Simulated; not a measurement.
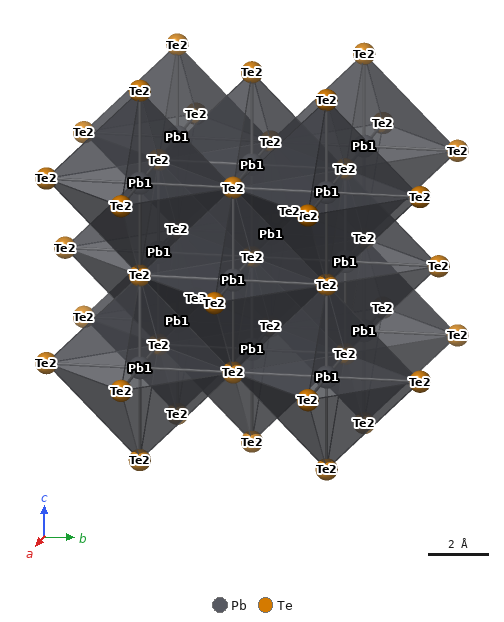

Figure 1. The structure as given in the input (polyhedral view of the cell 4 times as large as that of the calculation, set on its symmetry axes, seen slightly off an axis; polyhedra are completed across the faces of the cell; atoms are numbered from 1 in the order of the input).

# What a change does: single-point calculation on PbTe

System: PbTe (Fm-3m, 2 atoms in the cell).
Method of run A: DFT with r2SCAN, PAW plane waves, no spin polarisation.

The structure derives from an entry of the Crystallography Open Database. Text and figures count atoms from 1; the logs count them from 0 in places.

Input file, run A:
```yaml
crystal:
  lattice:
    - [0.0, 3.20059371, 3.20059371]
    - [3.20059371, 0.0, 3.20059371]
    - [3.20059371, 3.20059371, 0.0]
  atoms:
    - { symbol: Pb, position: [0.0, 0.0, 0.0] }
    - { symbol: Te, position: [0.5, 0.5, 0.5] }
  symmetry: { tolerance: 0.0003 }
kpoints:
  mp_grid: { grid: [5, 5, 5], shift: [0, 0, 0] }
magnetization:
  spin_polarized: false
scf:
  occupations: { method: fermi_dirac }
hamiltonian:
  pseudopotentials: { kind: paw }
  xc: r2scan
basis:
  ecutwfc: 500
output:
  forces: true
  stress: true
  eigenvalues: true
```

Command:
```bash
dft run input.yaml --threads 1 --pin off --max-ram 2560MiB --backend cpu --events-out ev --progress --plain --runs-dir out
```

Hardware: 1 thread of Arm Neoverse V1, 24 GiB of memory available, shared host.

Output, shortened to warnings, some set-up lines, iterations and results (run A):
```
Basis set: ecut = 500 eV, 1687 PW (Γ), exchange–correlation on 144×144×144 points (64 copies of the dense FFT grid, shifted against one another)
Symmetry: 48 space group operations
k-points: 10 of 125
Initial density: superposition of atomic densities (neutral atoms: chi_scale 0, normalization atom), corrected by the library's trained network
[...]
SCF iter   1: F=—  HF=-18916.644108 eV  |F-HF|=—  |Δ(HF+E_count)|=         —  Δρ=4.94e-3  dr2=1.13e-2  dr2_τ=9.11e-4  ethr=1.77e-3  ⟨swp⟩=6.0  Hψ=954  notcnv=0
SCF iter   2: F=—  HF=-18916.648545 eV  |F-HF|=—  |Δ(HF+E_count)|=   4.44e-3  Δρ=1.41e-3  dr2=1.34e-3  dr2_τ=8.76e-5  ethr=3.75e-5  ⟨swp⟩=2.0  Hψ=406  notcnv=0
SCF iter   3: F=—  HF=-18916.648770 eV  |F-HF|=—  |Δ(HF+E_count)|=   2.25e-4  Δρ=5.16e-4  dr2=1.06e-4  dr2_τ=1.00e-5  ethr=4.48e-6  ⟨swp⟩=2.2  Hψ=254  notcnv=0
SCF iter   4: F=—  HF=-18916.648814 eV  |F-HF|=—  |Δ(HF+E_count)|=   4.35e-5  Δρ=2.00e-4  dr2=1.62e-5  dr2_τ=3.64e-7  ethr=3.52e-7  ⟨swp⟩=2.0  Hψ=334  notcnv=0
SCF iter   5: F=—  HF=-18916.648822 eV  |F-HF|=—  |Δ(HF+E_count)|=   8.24e-6  Δρ=5.57e-5  dr2=9.56e-7  dr2_τ=2.58e-8  ethr=5.41e-8  ⟨swp⟩=2.0  Hψ=240  notcnv=0
SCF iter   6: F=-18916.648823 eV  HF=-18916.648823 eV  |F-HF|=1.59e-9  |Δ(HF+E_count)|=   8.69e-7  Δρ=7.60e-6  dr2=2.94e-8  dr2_τ=6.38e-10  ethr=3.33e-10  ⟨swp⟩=7.5  Hψ=968  …
SCF 1 converged in 6 iterations: F = -18916.648823 eV  dr2 = 2.94e-8
SCF converged after 6 iterations
Free energy (F): -18916.648823 eV
Harris-Foulkes:  -18916.648823 eV  (|F-HF|=1.59e-9)
Internal energy: -18916.648557 eV  (E = F + TS)
E sigma→0 (E₀):  -18916.648690 eV
Entropy (-TS):   -0.000266 eV (-0.133 meV/atom)
Fermi energy:    9.631188 eV
--- Per-component energies (eV) ---
  E_band       = -326.350162
  E_kinetic    = 468.514435
  E_local      = -2345.093357  (includes V_loc(G=0)·N_el)
  E_nonlocal   = 40.629910
  E_hartree    = 1241.174318
  E_xc         = -324.473346
  E_vxc        = -257.856141  (∫ρ·V_xc dr)
  E_paw        = -15118.628378  (= ΣΔE_a)
  E_vpaw       = -732.199310  (= ΣTr[D̂ρ^β])
  E_aug_tail   = -0.000020  (compensation charges beyond the density's cutoff)
  E_vtau       = 17.303943  (kinetic-family band-sum trace: ∫τ·v_τ [+ j·A + Jᵃ·Aᵃ] dr)
  E_ewald      = -2880.022476
  E_core_change = 1.250358  (= ΣΔE_core)
  E_smearing   = -0.000266  (= −TS)
  E_closure    = 0.000000  (closes the sum)
  Σ components = -18916.648823   (vs F -18916.648823, Δ=0.00e0)
--- Forces (eV/Å), atoms counted from 1 ---
  atom   1  Pb    -0.00000000     0.00000000     0.00000000
  atom   2  Te     0.00000000    -0.00000000     0.00000000
  max |Σ_I F_I| component: 4.51e-29 eV/Å
--- Stress (GPa, compression-positive) ---
        3.043385       0.000000      -0.000000
       -0.000000       3.043385       0.000000
        0.000000       0.000000       3.043385
  P = ⅓ Tr σ = 3.0434 GPa (30.434 kbar)
```

For run B the input was changed thus:
```diff
-  occupations: { method: fermi_dirac }
+  occupations: { method: cold, width: 0.025 }
+  initial_density: { chi_scale: 0.0 }
```

What does this change do to the results?

The free energy of run B is 0.02 meV per atom higher, which comes mainly from the change of smearing; a solver setting shouldn't move a converged energy. The SCF takes 7 iterations against 6. The two runs start from different initial densities, which also moves the count.

Output, shortened to warnings, some set-up lines, iterations and results (run B):
```
Basis set: ecut = 500 eV, 1687 PW (Γ), exchange–correlation on 144×144×144 points (64 copies of the dense FFT grid, shifted against one another)
Symmetry: 48 space group operations
k-points: 10 of 125
Initial density: superposition of atomic densities (chi_scale 0, normalization cell)
[...]
SCF iter   1: F=—  HF=-18916.696990 eV  |F-HF|=—  |Δ(HF+E_count)|=         —  Δρ=1.72e-2  dr2=4.27e-1  dr2_τ=3.10e-3  ethr=1.42e-3  ⟨swp⟩=1.0  Hψ=1254  notcnv=0
SCF iter   2: F=—  HF=-18916.639258 eV  |F-HF|=—  |Δ(HF+E_count)|=   5.77e-2  S|Δr|=    0.00e0  Δρ=6.99e-3  dr2=2.69e-2  dr2_τ=2.07e-3  ethr=1.42e-3  ⟨swp⟩=3.0  Hψ=315  …
SCF iter   3: F=—  HF=-18916.645459 eV  |F-HF|=—  |Δ(HF+E_count)|=   6.20e-3  S|Δr|=    0.00e0  Δρ=3.33e-3  dr2=6.63e-3  dr2_τ=1.37e-4  ethr=8.95e-5  ⟨swp⟩=4.0  Hψ=499  …
SCF iter   4: F=—  HF=-18916.648691 eV  |F-HF|=—  |Δ(HF+E_count)|=   3.23e-3  S|Δr|=    0.00e0  Δρ=6.29e-4  dr2=1.44e-4  dr2_τ=4.52e-6  ethr=2.21e-5  ⟨swp⟩=2.0  Hψ=280  …
SCF iter   5: F=—  HF=-18916.648795 eV  |F-HF|=—  |Δ(HF+E_count)|=   1.04e-4  S|Δr|=    0.00e0  Δρ=4.87e-5  dr2=1.17e-6  dr2_τ=2.33e-8  ethr=4.79e-7  ⟨swp⟩=2.0  Hψ=240  …
SCF iter   6: F=—  HF=-18916.648792 eV  |F-HF|=—  |Δ(HF+E_count)|=   3.19e-6  S|Δr|=    0.00e0  Δρ=1.18e-5  dr2=6.62e-8  dr2_τ=2.79e-9  ethr=3.33e-10  ⟨swp⟩=8.0  Hψ=1077  …
SCF iter   7: F=-18916.648792 eV  HF=-18916.648792 eV  |F-HF|=7.20e-10  |Δ(HF+E_count)|=   1.10e-8  S|Δr|=    0.00e0  Δρ=3.06e-6  dr2=4.75e-9  dr2_τ=1.31e-10  ethr=2.21e-10  …
SCF 1 converged in 7 iterations: F = -18916.648792 eV  dr2 = 4.75e-9
SCF converged after 7 iterations
Stability not checked: this state was not tested for a lower state beside it, because cold or Methfessel-Paxton smearing, or corrected tetrahedra, fill the levels in a way that the test cannot read (fill_not_monotonic; see scf.lower_state_search)
Free energy (F): -18916.648792 eV
Harris-Foulkes:  -18916.648792 eV  (|F-HF|=7.20e-10)
Internal energy: -18916.648792 eV  (E = F + TS)
E sigma→0 (E₀):  -18916.648792 eV
Fermi energy:    9.628612 eV
Step filling:    the computed levels leave a gap of 1.4244 eV = 57.0 smearing widths at the electron count; against every level under it full and every level over it empty, smearing changes F+E_penalty+E_count by +0.00e0 meV and its σ→0 estimate by +0.00e0 meV
--- Per-component energies (eV) ---
  E_band       = -326.351702
  E_kinetic    = 468.514083
  E_local      = -2345.097200  (includes V_loc(G=0)·N_el)
  E_nonlocal   = 40.631148
  E_hartree    = 1241.177611
  E_xc         = -324.473801
  E_vxc        = -257.856571  (∫ρ·V_xc dr)
  E_paw        = -15118.628494  (= ΣΔE_a)
  E_vpaw       = -732.198616  (= ΣTr[D̂ρ^β])
  E_aug_tail   = -0.000020  (compensation charges beyond the density's cutoff)
  E_vtau       = 17.303898  (kinetic-family band-sum trace: ∫τ·v_τ [+ j·A + Jᵃ·Aᵃ] dr)
  E_ewald      = -2880.022476
  E_core_change = 1.250358  (= ΣΔE_core)
  E_smearing   = -0.000000  (= −TS)
  E_closure    = 0.000000  (closes the sum)
  Σ components = -18916.648792   (vs F -18916.648792, Δ=0.00e0)
--- Forces (eV/Å), atoms counted from 1 ---
  atom   1  Pb    -0.00000000     0.00000000     0.00000000
  atom   2  Te     0.00000000    -0.00000000     0.00000000
  max |Σ_I F_I| component: 2.12e-29 eV/Å
--- Stress (GPa, compression-positive) ---
        3.043504       0.000000       0.000000
        0.000000       3.043504       0.000000
        0.000000       0.000000       3.043504
  P = ⅓ Tr σ = 3.0435 GPa (30.435 kbar)
```

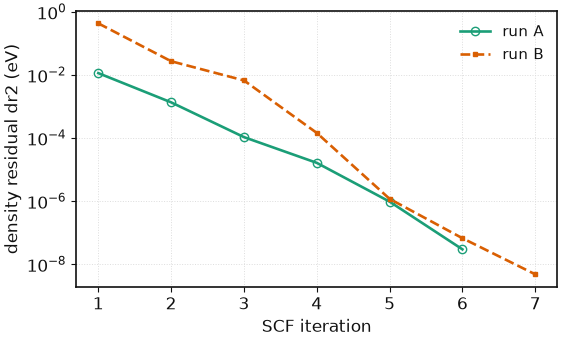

Figure 2. Convergence of the two runs: density residual dr2 against the SCF iteration. Run A takes 6 iterations in all, and run B takes 7.

The two runs side by side:

```tsv
quantity	run A	run B
outcome	converged	converged
free energy per atom (eV)	−9458.3244	−9458.3244
pressure (GPa)	3.04	3.04
largest force (eV/Å)	0.000	0.000
SCF iterations	6	7
irreducible k-points	10	10
plane waves at Γ	1687	1687
gap on the mesh (eV)	–	1.42
wall time (shared host)	4.8 s	3.9 s
```

For both runs: Spin–orbit coupling is left out, which matters for Pb.
